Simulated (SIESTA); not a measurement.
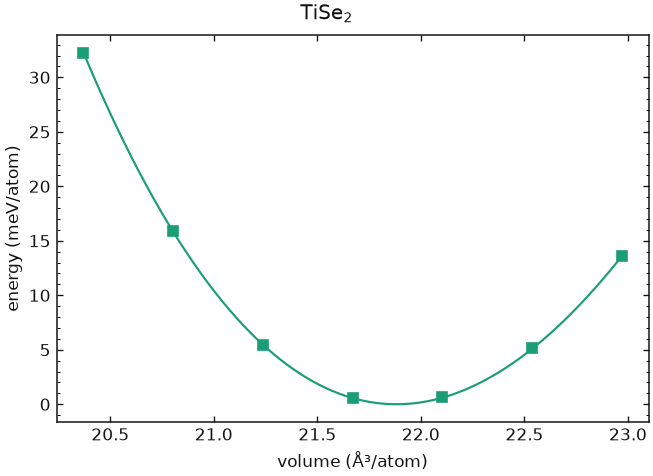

The figure shows the energy against volume for TiSe₂, space group P-3m1 (No. 164).

Cell as given: a = 3.536 Å, b = 3.536 Å, c = 6.004 Å, α = 90.00°, β = 90.00°, γ = 120.00°; 3 atoms.

Method: DFT in numerical atomic orbitals with pseudopotentials, no spin polarisation; energies at scaled volumes of the given cell, shape and fractions fixed, counted from the fit's minimum, third-order Birch-Murnaghan fit (SIESTA 5.4.2). Level: vdW-DF-cx.

k mesh 9×9×5; occupations Fermi–Dirac; smearing width 0.05 eV; potentials PseudoDojo 0.4 standard, converted to PSML, two zetas on semicore shells; program settings basis DZP, mesh cutoff 800 Ry.

Q: Give the fitted equation-of-state parameters.

A: A third-order Birch–Murnaghan fit gives V0 = 21.88 Å³/atom, B0 = 87.5 GPa and B′ = 4.2.

Limits of the calculation: shape and atomic fractions are frozen while scaling, which makes layered, chain and framework solids too stiff.

Run time: the vdW-DF-cx equation of state behind this (3 atoms in its input) took 8.2 min (wall time) on one thread of Intel Xeon 6975P-C (Granite Rapids). The host was shared with other jobs, which can slow a run.
